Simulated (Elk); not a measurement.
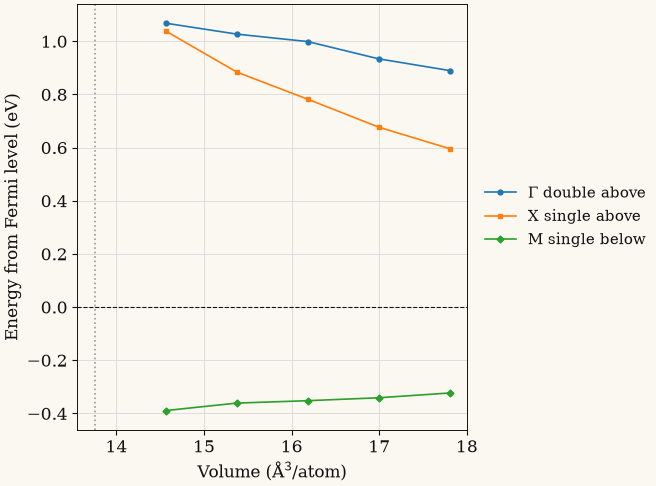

Levels at named k points against volume, from the Fermi level of each run. Each is named by its point, its degeneracy (spin aside) and its side of the Fermi level at the middle volume, where it is the nearest level on that side. One run is left out (dotted line).

System: CsCl-type TaRu, space group Pm-3m, 2 atoms in the cell. The cell is scaled at fixed shape and fractional positions; at the middle volume, cubic a = 3.187 Å. Computed with Elk: PBEsol, all-electron APW+lo, no spin polarisation, no spin-orbit coupling, 8×8×8 k mesh, Fermi-Dirac smearing of 0.05 eV.

| volume | Γ double above (eV) | X single above (eV) | M single below (eV) |
| --- | --- | --- | --- |
| 14.57 Å³/atom | 1.07 | 1.04 | −0.39 |
| 15.38 Å³/atom | 1.03 | 0.88 | −0.36 |
| 16.19 Å³/atom | 1.00 | 0.78 | −0.35 |
| 16.99 Å³/atom | 0.93 | 0.68 | −0.34 |
| 17.80 Å³/atom | 0.89 | 0.60 | −0.32 |

Estimate the levels at 13.76 Å³/atom.

Fits against the logarithm of the volume give +1.09 eV for Γ double above, +1.20 eV for X single above and −0.40 eV for M single below. The run gives +1.12, +1.20 and −0.42 eV; the largest miss is 0.02 eV.

Spin-orbit coupling is left out, which matters for Ta. The k mesh is thin for a metal, so its Fermi level is uncertain. With so many states at the Fermi level a magnetic or distorted state may lie lower. The Fermi level is that of this mesh and smearing.

Run times: 6 timed runs behind this (PBEsol band structure; inputs of 2 atoms) took 19 to 23 s of wall time each (median 21 s), on 2 threads of Arm Neoverse V2. Launch command: `OMP_NUM_THREADS=2 elk`. The hosts were shared with other jobs.
